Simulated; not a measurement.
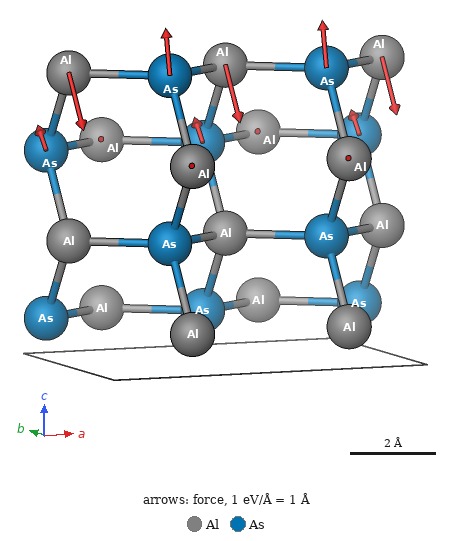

Starting geometry of a slab of composition AlAs (cut from the F-43m phase) with the computed forces as red arrows. Style: ball-and-stick. Shown: the cell of the calculation, outlined in the plane, without the vacuum (origin shifted), slightly off an axis.

Case: clean slab, lower planes held. The slab is the (1 1 0) face of AlAs. 8 atoms are held fixed.

These are results of an electronic-structure code, DFT PBE+D3(BJ), scalar-relativistic, plane waves, PAW, not measurements.

The input:
```yaml
crystal:
  lattice:
    - [8.0103882437, 0.0, 0.0]
    - [0.0, 5.664199847, 0.0]
    - [0.0, 0.0, 22.0077911828]
  atoms:
    - { symbol: Al, position: [0.25, 0.5, 0.3635076293] }
    - { symbol: Al, position: [0.75, 0.5, 0.3635076293] }
    - { symbol: As, position: [0.5, 0.25, 0.3635076293] }
    - { symbol: As, position: [0.0, 0.25, 0.3635076293] }
    - { symbol: Al, position: [0.5, 0.0, 0.4545025431] }
    - { symbol: Al, position: [0.0, 0.0, 0.4545025431] }
    - { symbol: As, position: [0.75, 0.75, 0.4545025431] }
    - { symbol: As, position: [0.25, 0.75, 0.4545025431] }
    - { symbol: Al, position: [0.75, 0.5, 0.5454974569] }
    - { symbol: Al, position: [0.25, 0.5, 0.5454974569] }
    - { symbol: As, position: [0.0, 0.25, 0.5454974569] }
    - { symbol: As, position: [0.5, 0.25, 0.5454974569] }
    - { symbol: Al, position: [0.0, 0.0, 0.6364923707] }
    - { symbol: Al, position: [0.5, 0.0, 0.6364923707] }
    - { symbol: As, position: [0.25, 0.75, 0.6364923707] }
    - { symbol: As, position: [0.75, 0.75, 0.6364923707] }
basis:
  ecutwfc: 420
kpoints:
  mp_grid: { grid: [2, 3, 1] }
hamiltonian:
  xc: pbe
  dispersion: d3bj
scf:
  occupations: { method: gaussian, width: 0.05 }
output:
  forces: true
  eigenvalues: true
  write_density: true
  write_potential: true
  elf: true
  volumetric_format: npy
relax:
  adjacent_minimum: "off"
  f_tol: 0.03
  max_steps: 70
  constraints: [{ sites: [0, 1, 2, 3, 4, 5, 6, 7] }]
efield:
  axis: 3
  dipole_correction: true
  ramp_width: 0.04
```

Launched with:
```bash
dft run input.yaml --threads 4 --pin off --max-ram 10240MiB --backend cpu --events-out ev --progress --plain --runs-dir out
```

**Is this structure relaxed? If not, where do the atoms go?**

It isn't relaxed: the largest force vector, on Al atoms, is 1.59 eV/Å. The final displacements follow the starting forces only in part (cosine between the two patterns 0.83). The largest moves, 0.62 Å, are those of Al13 and Al14. Al13 goes at 42° to the normal (−c side). Largest moves by element: Al 0.62 Å, As 0.30 Å. The cell stays as it was. Near-neighbour distances that change, for instance: As7–Al9 2.453 → 2.524 Å, As11–Al13 2.453 → 2.409 Å, Al13–As15 2.453 → 2.427 Å, Al5–As12 2.453 → 2.475 Å. Bond angles that change, for instance: Al10–As15–Al13 109.5° → 89.5°, Al5–As12–Al14 109.5° → 94.0°, As11–Al13–As15 109.5° → 123.9°. The energy falls by 1.244 eV per cell of the calculation in 4 geometry steps. Largest force component: 1.3 eV/Å at the start, 0.013 eV/Å at the end. The run took 64 s on 4 threads of Arm Neoverse V1 (shared host), peak memory 1.6 GiB.
